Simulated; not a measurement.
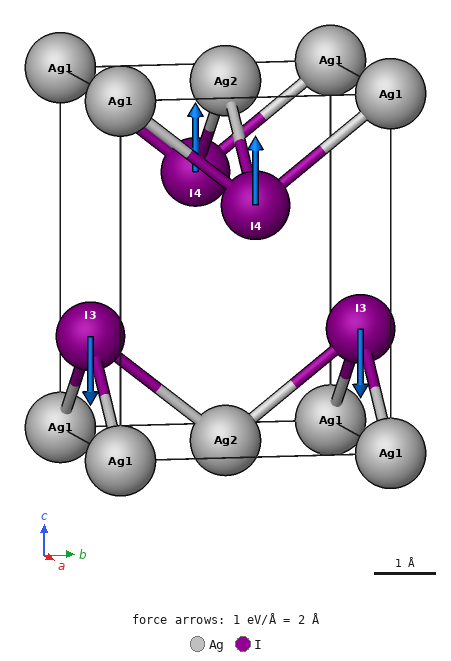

A changed version of solid AgI (set up in P4/nmm), with the computed forces as blue arrows. Besides, all lengths are scaled by +0.7 % (volume +2.0 %). The picture is a ball-and-stick view of the cell of the calculation, seen slightly off an axis.

The calculation used DFT, PBEsol, PAW with the program's default frozen-core files, scalar-relativistic. Set-up: plane-wave cutoff 420 eV; k-point mesh 5 × 5 × 4; occupations fermi dirac; smearing width 0.01 eV; no spin polarisation.

**Where do the forces point?**

The atoms keep their fractional coordinates. No relaxation follows. Among the bonded contacts that change: Ag–I 2.913 → 2.932 Å. The space group stays P4/nmm (No. 129). Energy change: +9.8 meV per atom. Pressure: −2.2 GPa before, −2.8 GPa after. The principal stresses (compression positive) are −2.4 GPa along c and −3.0 GPa across it. The largest forces, 0.59 eV/Å, act on I3 and I4; on I3 it points along −c. The gap on the k-mesh stays at 1.18 eV.

Timing: of two timed runs behind this (inputs of 4 atoms), the shorter needed 8.3 s of wall time and the longer 45 s, on one thread of Arm Neoverse V1. The hosts were shared, so the times are rough. The program was a development build.
